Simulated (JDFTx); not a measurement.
## Mg: 7 runs along one coordinate

System: Mg (2 atoms in the cell).
Method: Kohn-Sham DFT of a periodic cell, RPBE, PseudoDojo-SR-PBE-0.5-standard, no spin polarisation (JDFTx 1.7.0 (patched build)).

The 7 runs differ only in the geometry, by an even scaling of the cell at fixed fractional positions. The structure derives from an entry of the Crystallography Open Database.

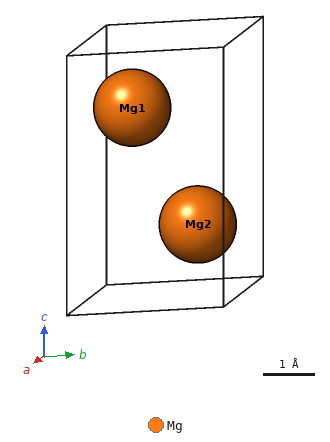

Figure 1. The structure of run 4 (spheres-only view of the cell of the calculation, seen slightly off an axis; atoms are numbered from 1 in the order of the input).

## Input of run 4
```
lattice \
    3.2093000000    -1.6046500000     0.0000000000 \
    0.0000000000     2.7793353284     0.0000000000 \
    0.0000000000     0.0000000000     5.2103000000
latt-scale 1.889726124626 1.889726124626 1.889726124626
coords-type Lattice
ion Mg     0.6666666667     0.3333333333     0.7500000000 1
ion Mg     0.3333333333     0.6666666667     0.2500000000 1

ion-species pseudo/Mg.upf
elec-cutoff 42 336
elec-ex-corr gga-x-rpbe gga-c-pbe
kpoint-folding 10 10 5
elec-smearing Fermi 0.0018374661
elec-n-bands 16
electronic-SCF nIterations 100 energyDiffThreshold 1e-09
electronic-minimize nIterations 30 energyDiffThreshold 1e-7
forces-output-coords Cartesian

dump-name run.$VAR
dump End Ecomponents EigStats BandEigs Kpoints Forces Stress ElecDensity Dtot KEdensity
```

Command:
```bash
jdftx -c 1 -i Mg.in -o Mg.out
```

Run 2 differs from it as follows:
```diff
-    3.2093000000    -1.6046500000     0.0000000000 \
-    0.0000000000     2.7793353284     0.0000000000 \
-    0.0000000000     0.0000000000     5.2103000000
+    3.1659257641    -1.5829628820     0.0000000000 \
+    0.0000000000     2.7417721382     0.0000000000 \
+    0.0000000000     0.0000000000     5.1398819084
```

## Results, with one run withheld

| run | volume per atom (Å³) | free energy per atom, from the lowest run given (meV) | pressure (GPa) |
| --- | --- | --- | --- |
| 1 | 21.843 | 18.51 | 3.32 |
| 2 | 22.308 | ? | ? |
| 3 | 22.772 | 4.51 | 1.50 |
| 4 | 23.237 | 1.18 | 0.73 |
| 5 | 23.702 | 0.00 | 0.04 |
| 6 | 24.167 | 0.76 | −0.62 |
| 7 | 24.631 | 3.27 | −1.18 |

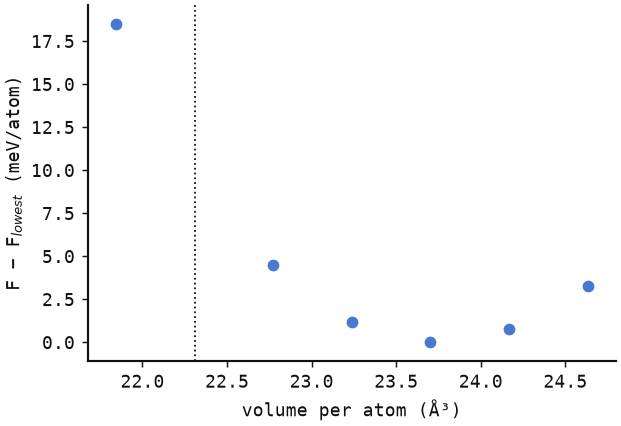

Figure 2. Free energy per atom of the runs given; the dotted line marks run 2.

Fit the runs given and predict run 2.

A cubic polynomial in V^(−2/3) (the Birch–Murnaghan form), fitted to the 6 runs given, misses them by under 0.01 meV per atom. With x = V^(−2/3) − 0.12237 Å⁻², it reads F = 0.66613 + 1019.7 x + 3.8537e+05 x² + 1.2413e+05 x³ (meV per atom). At run 2 it gives 10.19 meV per atom, and the run itself gives 10.20. The slope of the fit gives a pressure −dF/dV of 2.40 GPa there, and the run prints 2.36 GPa. The fit has its minimum at 23.745 Å³ per atom, where V d²F/dV² gives 33.8 GPa. Cell shape and fractional positions are held, so this is the stiffness under even scaling; the relaxed bulk modulus wasn't computed.

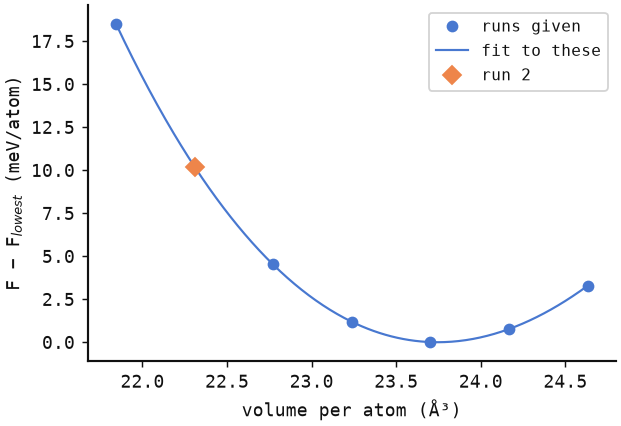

Figure 3. The fit and the withheld run.

## Some lines of the output (run 2)
```
[...]
unit cell volume = 301.08
     Etot =     -118.9008651932345799
        F =     -118.9012605871396460
	HOMO-LUMO gap: +0.000786
	Optical gap  : +0.018447 at state 9 ( [ +0.000000 +0.300000 +0.000000 ] spin 0 )
```

Cost: 7 timed runs behind this (RPBE equation of state; inputs of 2 atoms) took 55 to 69 s of wall time each (median 57 s), on one thread of Arm Neoverse V2. The hosts were shared with other jobs, which can slow a run.
